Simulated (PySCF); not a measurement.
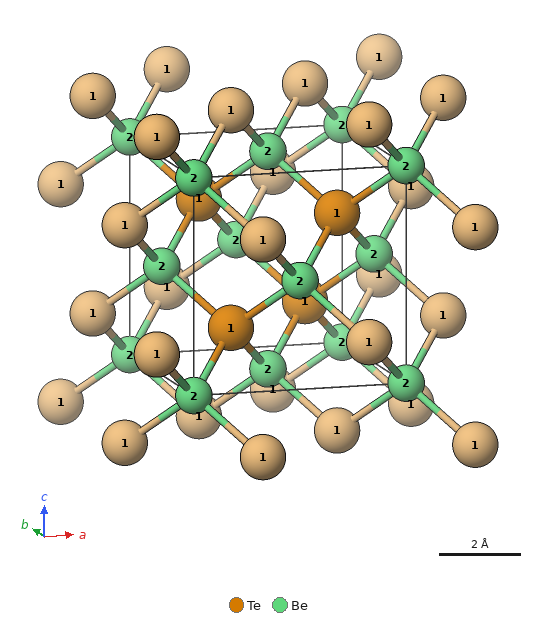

**Figure 1.** The structure as given in the input (ball-and-stick view of the cell 4 times as large as that of the calculation, set on its symmetry axes, seen slightly off an axis; neighbours outside the cell are drawn fainter; atoms are numbered from 1 in the order of the input). Near neighbours in the crystal (not all of them lie inside the picture): Te has 4 Be at 2.40 Å; Be has 4 Te at 2.40 Å.

## BeTe: charges calculation

System: BeTe (F-43m, 2 atoms in the cell).
Method: Kohn-Sham DFT of a periodic cell in Gaussian orbitals, B3LYP, DZVP-MOLOPT-HYB/GTH-HYB (UZH), no spin polarisation (PySCF 2.14.0).

The structure derives from an entry of the Crystallography Open Database.

## Input
```python
import json
import numpy as np
from pyscf.pbc import gto, scf, dft, df

cell = gto.Cell()
cell.fromfile('BeTe.cif')
cell.basis = {'Be': 'DZVP-MOLOPT-HYB-GTH-q4', 'Te': 'DZVP-MOLOPT-HYB-GTH-q6'}
cell.pseudo = {'Be': 'GTH-HYB-q4', 'Te': 'GTH-HYB-q6'}
cell.ke_cutoff = 200  # hartree
cell.exp_to_discard = 0.05
cell.precision = 1e-08
cell.max_memory = 5040  # MB
cell.verbose = 4
cell.build()

res = {}
kpts = cell.make_kpts([3, 3, 3])
mf = dft.KRKS(cell, kpts, xc='b3lyp', exxdiv='ewald')
mf = mf.density_fit()
mf.with_df._cderi = 'cderi.h5'  # three-centre integrals saved by an earlier run on this cell, basis and mesh
mf.conv_tol = 1e-07
mf.max_cycle = 60

mf.kernel()
res.update(converged=bool(mf.converged), e_tot=mf.e_tot, nelec=cell.nelectron, nao=cell.nao, mesh=list(map(int, cell.mesh)), a=cell.lattice_vectors().tolist(), coords=cell.atom_coords().tolist(),
           mo_energy=[np.real(x).tolist() for x in mf.mo_energy], mo_occ=[np.real(x).tolist() for x in mf.mo_occ])
res.update(kpts=cell.get_scaled_kpts(kpts).tolist())
res['parts'] = {k: float(np.real(v)) for k, v in mf.scf_summary.items() if np.isscalar(v)}
json.dump(res, open('results.json', 'w'))
if not mf.converged:
    raise SystemExit('SCF not converged')

print('levels (eV)')
for i, kp in enumerate(res['kpts'][:40]):
    print('k %7.4f %7.4f %7.4f  ' % tuple(kp), ' '.join('%.3f' % (x * 27.211386) for x in res['mo_energy'][i][:10]))

# Mulliken populations
dm, s = np.asarray(mf.make_rdm1()), np.asarray(mf.get_ovlp())
sites = cell.aoslice_by_atom()[:, 2:]
tot = np.einsum('kij,kji->i', dm, s).real / len(kpts)
res['mulliken'] = [cell.atom_charge(i) - tot[a0:a1].sum() for i, (a0, a1) in enumerate(sites)]
print('Mulliken charges', np.round(res['mulliken'], 5))
res['meta_lowdin'] = mf.mulliken_meta()[1].tolist()
res['done'] = True
json.dump(res, open('results.json', 'w'))
```

## File BeTe.cif
```
data_BeTe
_cell_length_a 3.91737157
_cell_length_b 3.91737157
_cell_length_c 3.91737157
_cell_angle_alpha 60.00000000
_cell_angle_beta 60.00000000
_cell_angle_gamma 60.00000000
_space_group_name_H-M_alt 'P1'
_space_group_name_Hall 'P 1'
_space_group_IT_number 1
loop_
_space_group_symop_operation_xyz
'x,y,z'
loop_
_atom_site_label
_atom_site_type_symbol
_atom_site_symmetry_multiplicity
_atom_site_Wyckoff_symbol
_atom_site_fract_x
_atom_site_fract_y
_atom_site_fract_z
_atom_site_occupancy
Te1 Te 1 a 0.7500000000 0.7500000000 0.7500000000 1
Be1 Be 1 a 0.0000000000 0.0000000000 0.0000000000 1
```

Run on 4 threads of Intel Xeon @ 2.50GHz (Skylake/Cascade Lake), 189 GiB of memory available, shared host.

Launch command:
```bash
OMP_NUM_THREADS=4 python -u run.py > log
```

## Log
```
Discarded 0 diffused primitive functions, 0 contracted functions

******** <class 'pyscf.pbc.dft.krks.KRKS'> ********
method = KRKS
initial guess = minao
damping factor = 0
level_shift factor = 0
DIIS = <class 'pyscf.scf.diis.CDIIS'>
diis_start_cycle = 1
diis_space = 8
diis_damp = 0
SCF conv_tol = 1e-07
SCF conv_tol_grad = None
SCF max_cycles = 60
direct_scf = True
direct_scf_tol = 1e-13

******** PBC SCF flags ********
N kpts = 27
Exchange divergence treatment (exxdiv) = ewald
    madelung (= occupied orbital energy shift) = 0.1459810182583293
    Total energy shift due to Ewald probe charge = -1/2 * Nelec*madelung = -0.729905091292
DF object = <pyscf.pbc.df.df.GDF object>
XC functionals = b3lyp
small_rho_cutoff = 0
radial grids:
    Treutler-Ahlrichs [JCP 102, 346 (1995); DOI:10.1063/1.469408] (M4) radial grids

becke partition: Becke, JCP 88, 2547 (1988); DOI:10.1063/1.454033
pruning grids: <function nwchem_prune>
grids dens level: 3
symmetrized grids: False
atomic radii adjust function: <function treutler_atomic_radii_adjust>
Set gradient conv threshold to 0.000316228

******** <class 'pyscf.pbc.df.rsdf_builder._RSNucBuilder'> ********
mesh = [11 11 11] (1331 PWs)
ke_cutoff = 9.004974376633665
omega = 0.38123589189533635
exclude_d_aux = False
exclude_dd_block = True
j2c_eig_always = False
has_long_range = True
tot grids = 34608
cell vol = 286.857299  sum(weights) = 286.82883
nelec by numeric integration = 9.992823849950828
init E= -19.2485756673078
  HOMO = 0.271233704476  LUMO = 0.351256112595  gap/eV = 2.17752
nelec by numeric integration = 9.99996249520137
cycle= 1 E= -22.8250321417186  delta_E= -3.58  |g|= 2.02  |ddm|= 16.2
  HOMO = 0.184070429047  LUMO = 0.376607262577  gap/eV = 5.23919
nelec by numeric integration = 9.999982986361836
cycle= 2 E= -22.8746916103251  delta_E= -0.0497  |g|= 1.12  |ddm|= 8.99
  HOMO = 0.208299653069  LUMO = 0.36519030467  gap/eV = 4.26921
nelec by numeric integration = 9.999974223176025
cycle= 3 E= -22.9003746553442  delta_E= -0.0257  |g|= 0.0116  |ddm|= 3.48
  HOMO = 0.207538344638  LUMO = 0.365735868725  gap/eV = 4.30477
nelec by numeric integration = 9.999974044963084
cycle= 4 E= -22.9003779617465  delta_E= -3.31e-06  |g|= 0.00088  |ddm|= 0.0437
  HOMO = 0.207566789486  LUMO = 0.365769026351  gap/eV = 4.30490
nelec by numeric integration = 9.999974024295497
cycle= 5 E= -22.9003779840559  delta_E= -2.23e-08  |g|= 5.52e-05  |ddm|= 0.00407
  HOMO = 0.207565789504  LUMO = 0.365766340176  gap/eV = 4.30486
```

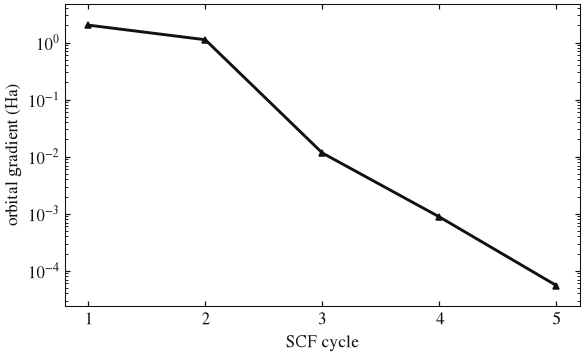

**Figure 2.** Convergence of the self-consistent field: orbital gradient against the SCF cycle. The residual falls at every step.

```
nelec by numeric integration = 9.999974022552827
Extra cycle  E= -22.9003779841434  delta_E= -8.75e-11  |g|= 2.71e-05  |ddm|= 0.000296
converged SCF energy = -22.9003779841434
levels (eV)
k  0.0000  0.0000  0.0000   -99.363 -7.905 5.648 5.648 5.648 10.998 10.998 10.998 11.447 20.149
k  0.0000  0.0000  0.3333   -99.363 -6.823 0.634 4.600 4.600 10.985 12.402 12.402 16.829 20.465
k  0.0000  0.0000  0.6667   -99.363 -6.823 0.634 4.600 4.600 10.985 12.402 12.402 16.829 20.465
k  0.0000  0.3333 -0.0000   -99.363 -6.823 0.634 4.600 4.600 10.985 12.402 12.403 16.829 20.465
k  0.0000  0.3333  0.3333   -99.363 -6.442 1.199 3.135 3.135 9.953 11.838 15.989 15.989 20.531
k  0.0000  0.3333  0.6667   -99.363 -5.826 0.339 1.170 3.443 11.143 15.265 15.337 16.405 19.267
k  0.0000  0.6667 -0.0000   -99.363 -6.823 0.634 4.600 4.600 10.985 12.402 12.403 16.829 20.465
k  0.0000  0.6667  0.3333   -99.363 -5.826 0.339 1.170 3.443 11.143 15.265 15.337 16.405 19.267
k  0.0000  0.6667  0.6667   -99.363 -6.442 1.199 3.135 3.135 9.953 11.838 15.989 15.989 20.531
k  0.3333 -0.0000 -0.0000   -99.363 -6.823 0.634 4.600 4.600 10.985 12.402 12.403 16.829 20.465
k  0.3333 -0.0000  0.3333   -99.363 -6.441 1.199 3.135 3.136 9.953 11.839 15.989 15.989 20.531
k  0.3333 -0.0000  0.6667   -99.363 -5.826 0.339 1.170 3.442 11.143 15.265 15.337 16.405 19.267
k  0.3333  0.3333 -0.0000   -99.363 -6.441 1.199 3.135 3.136 9.953 11.839 15.989 15.989 20.531
k  0.3333  0.3333  0.3333   -99.363 -6.823 0.634 4.600 4.600 10.985 12.402 12.403 16.829 20.465
k  0.3333  0.3333  0.6667   -99.363 -5.826 0.339 1.170 3.442 11.143 15.265 15.337 16.405 19.267
k  0.3333  0.6667  0.0000   -99.363 -5.826 0.339 1.170 3.443 11.143 15.265 15.337 16.405 19.267
k  0.3333  0.6667  0.3333   -99.363 -5.826 0.339 1.170 3.442 11.143 15.265 15.337 16.405 19.267
k  0.3333  0.6667  0.6667   -99.363 -5.826 0.339 1.170 3.443 11.143 15.265 15.337 16.405 19.267
k  0.6667 -0.0000 -0.0000   -99.363 -6.823 0.634 4.600 4.600 10.985 12.402 12.403 16.829 20.465
k  0.6667 -0.0000  0.3333   -99.363 -5.826 0.339 1.170 3.442 11.143 15.265 15.337 16.405 19.267
k  0.6667 -0.0000  0.6667   -99.363 -6.441 1.199 3.135 3.136 9.953 11.839 15.989 15.989 20.531
k  0.6667  0.3333 -0.0000   -99.363 -5.826 0.339 1.170 3.443 11.143 15.265 15.337 16.405 19.267
k  0.6667  0.3333  0.3333   -99.363 -5.826 0.339 1.170 3.443 11.143 15.265 15.337 16.405 19.267
k  0.6667  0.3333  0.6667   -99.363 -5.826 0.339 1.170 3.442 11.143 15.265 15.337 16.405 19.267
k  0.6667  0.6667 -0.0000   -99.363 -6.441 1.199 3.135 3.136 9.953 11.839 15.989 15.989 20.531
k  0.6667  0.6667  0.3333   -99.363 -5.826 0.339 1.170 3.442 11.143 15.265 15.337 16.405 19.267
k  0.6667  0.6667  0.6667   -99.363 -6.823 0.634 4.600 4.600 10.985 12.402 12.403 16.829 20.465
Mulliken charges [-0.05126  0.05126]
 ** Mulliken pop on meta-lowdin orthogonal AOs **
 ** Mulliken pop  **
pop of  0 Te 5s           1.80300
pop of  0 Te 6s           0.09188
pop of  0 Te 5px          1.32279
pop of  0 Te 5py          1.32277
pop of  0 Te 5pz          1.32279
pop of  0 Te 6px          0.25743
pop of  0 Te 6py          0.25742
pop of  0 Te 6pz          0.25742
pop of  0 Te 5dxy         0.01499
pop of  0 Te 5dyz         0.01202
pop of  0 Te 5dz^2        0.01796
pop of  0 Te 5dxz         0.01202
pop of  0 Te 5dx2-y2      0.01499
pop of  1 Be 1s           1.99983
pop of  1 Be 2s           0.81240
pop of  1 Be 3s           0.00879
pop of  1 Be 2px          0.15716
pop of  1 Be 2py          0.15718
pop of  1 Be 2pz          0.15716
 ** Mulliken atomic charges  **
charge of    0Te =     -0.70748
charge of    1Be =      0.70748
```

## Summary

```csv
quantity,value
outcome,converged
space group (tolerance 0.01 Å),F-43m (216)
electrons treated,10
free energy,−623.1510 eV
total energy,−623.1510 eV
Fermi energy,5.648 eV
gap on the k-point mesh,4.30 eV
wall time,87 s (CPU time 4 min)
peak memory,1.2 GiB
```

## Remarks

The k-point mesh may be coarse for a cell of this size, so the results may not be converged.
